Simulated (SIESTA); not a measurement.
## A series of single points on ZrPbO3

System: ZrPbO3 (5 atoms in the cell).
Method: Kohn-Sham DFT of a periodic cell, PBEsol, PseudoDojo 0.4 standard, converted to PSML, no spin polarisation (SIESTA 5.4.2).

The 7 runs differ only in the geometry, by an even scaling of the cell at fixed fractional positions. The structure derives from a Materials Project entry.

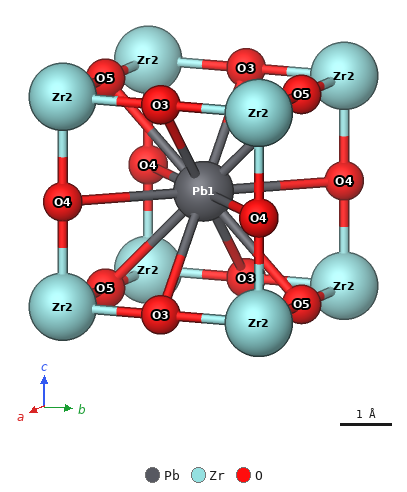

Figure 1. The structure of run 4 (ball-and-stick view of the cell of the calculation, seen slightly off an axis; atoms are numbered from 1 in the order of the input). An atom can appear more than once, as a periodic image.

### Input of run 4
```
SystemName                      ZrPbO3
SystemLabel                     ZrPbO3
NumberOfSpecies                 3
NumberOfAtoms                   5
%block ChemicalSpeciesLabel
  1  82 Pb
  2  40 Zr
  3   8 O
%endblock ChemicalSpeciesLabel

LatticeConstant                 1.0 Ang
%block LatticeVectors
     4.2089330000     0.0000000000     0.0000000000
     0.0000000000     4.2089330000     0.0000000000
     0.0000000000     0.0000000000     4.2089330000
%endblock LatticeVectors
AtomicCoordinatesFormat         Fractional
%block AtomicCoordinatesAndAtomicSpecies
     0.5000000000     0.5000000000     0.5000000000  1  Pb
     0.0000000000     0.0000000000     0.0000000000  2  Zr
     0.0000000000     0.5000000000     0.0000000000  3  O
     0.0000000000     0.0000000000     0.5000000000  3  O
     0.5000000000     0.0000000000     0.0000000000  3  O
%endblock AtomicCoordinatesAndAtomicSpecies

%block kgrid.MonkhorstPack
    4   0   0  0.0
    0   4   0  0.0
    0   0   4  0.0
%endblock kgrid.MonkhorstPack
XC.Functional                   GGA
XC.Authors                      PBEsol
PAO.BasisSize                   DZP
PAO.EnergyShift                 0.003 Ry
Mesh.Cutoff                     800 Ry
OccupationFunction              FD
ElectronicTemperature           0.05 eV
MaxSCFIterations                120
SCF.MustConverge                false
SCF.Mixer.Method                Pulay
SCF.Mixer.Weight                0.25
SCF.Mixer.History               8
SCF.DM.Tolerance                5.0e-05
SCF.H.Tolerance                 1.0e-03 eV
WriteForces                     true
Charge.Mulliken                 end
%block PAO.Basis
  Pb 4
  n=6 0 2
    6.155 0.000
  n=6 1 2
    8.826 0.000
  n=5 2 2
    4.164 0.000
  n=6 2 1
    8.826
  Zr 5
  n=4 0 2
    3.497 0.000
  n=5 0 2
    8.986 0.000
  n=4 1 2
    4.065 0.000
  n=5 1 1
    8.986
  n=4 2 2
    7.326 0.000
%endblock PAO.Basis
```

Command:
```bash
siesta ZrPbO3.fdf > ZrPbO3.out 2>&1
```

Lattice vectors (Å) and fractional positions of run 4:
```
   4.208933    0.000000    0.000000
   0.000000    4.208933    0.000000
   0.000000    0.000000    4.208933
Pb  0.500000  0.500000  0.500000
Zr  0.000000  0.000000  0.000000
O   0.000000  0.500000  0.000000
O   0.000000  0.000000  0.500000
O   0.500000  0.000000  0.000000
```

Run 5 differs from it as follows:
```diff
-     4.2089330000     0.0000000000     0.0000000000
-     0.0000000000     4.2089330000     0.0000000000
-     0.0000000000     0.0000000000     4.2089330000
+     4.2368075408     0.0000000000     0.0000000000
+     0.0000000000     4.2368075408     0.0000000000
+     0.0000000000     0.0000000000     4.2368075408
```

### Results, with one run withheld

| run | volume per atom (Å³) | free energy per atom, from the lowest run given (meV) | pressure (GPa) | gap on the mesh (eV) |
| --- | --- | --- | --- | --- |
| 1 | 14.018 | 6.29 | 5.30 | 2.33 |
| 2 | 14.316 | 0.00 | 1.55 | 2.28 |
| 3 | 14.614 | 0.34 | −1.84 | 2.22 |
| 4 | 14.912 | 6.63 | −4.90 | 2.16 |
| 5 | 15.211 | ? | ? | ? |
| 6 | 15.509 | 34.99 | −10.05 | 2.05 |
| 7 | 15.807 | 55.81 | −12.29 | 2.00 |

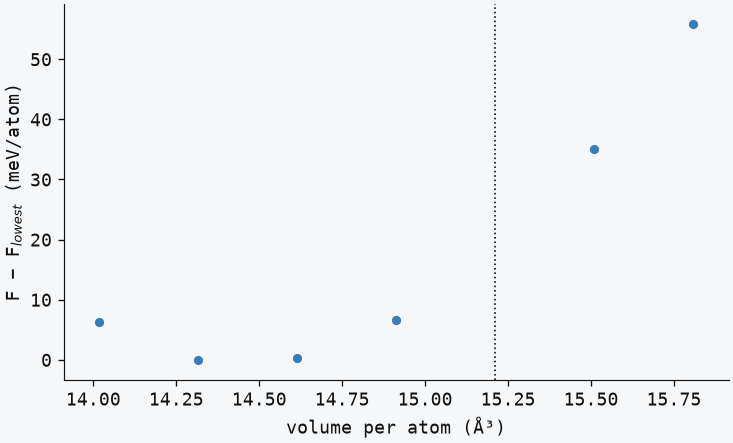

Figure 2. Free energy per atom of the runs given; the dotted line marks run 5.

Estimate the energy of run 5 from the others.

A cubic polynomial in V^(−2/3) (the Birch–Murnaghan form), fitted to the 6 runs given, misses them by at most 0.04 meV per atom. With x = V^(−2/3) − 0.16559 Å⁻², it reads F = 4.6347 − 3524.3 x + 5.8682e+05 x² + 4.5993e+05 x³ (meV per atom). At run 5 it gives 18.42 meV per atom, and the run itself gives 18.41. The slope of the fit gives a pressure −dF/dV of −7.64 GPa there, and the run prints −7.68 GPa. The fit has its minimum at 14.447 Å³ per atom, where V d²F/dV² gives 166 GPa: the bulk modulus at this level, since symmetry fixes the shape and the positions. The gap on the mesh goes, without turning, from 2.33 eV in run 1 to 2.00 eV in run 7; run 5 has 2.10 eV. These are gaps of this functional on this mesh, which can miss the band edges; they aren't the measured gap.

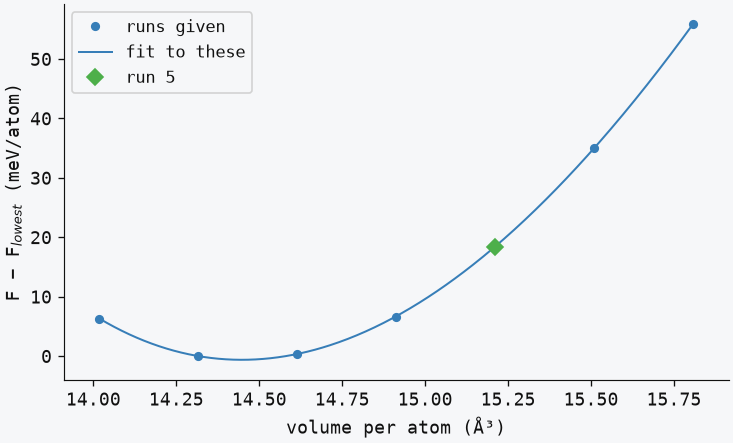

Figure 3. The fit and the withheld run.

### Some lines of the output (run 5)
```
[...]
outcell: Cell volume (Ang**3)        :     76.0530
stepf: Fermi-Dirac step function
siesta: Etot    =     -4626.899828
siesta: FreeEng =     -4626.899828
        iscf     Eharris(eV)        E_KS(eV)     FreeEng(eV)     dDmax    Ef(eV) dHmax(eV)
siesta: E_KS(eV) =            -4638.8272
siesta: E_KS - E_eggbox =     -4638.8272
siesta: Etot    =     -4638.827198
siesta: FreeEng =     -4638.827198
siesta:         Fermi =      -6.045241
siesta: Cell volume =         76.052975 Ang**3
    Orbital volume contribution        =           4.203348 eV
```

Notes: Points of doubt noted for this run: mulliken charges of long orbitals. Spin–orbit coupling is left out, which matters for Pb. With a small basis of atomic orbitals these values can differ much from converged plane-wave results.

Time and hardware: 7 timed runs behind this (PBEsol single point; inputs of 5 atoms) needed 1.8 to 2.4 min of wall time each (median 1.9 min), on one thread of Arm Neoverse V2. Launch command of the longest: `siesta < ZrPbO3.fdf > ZrPbO3.out 2>&1`. The hosts were shared, so the times are rough.
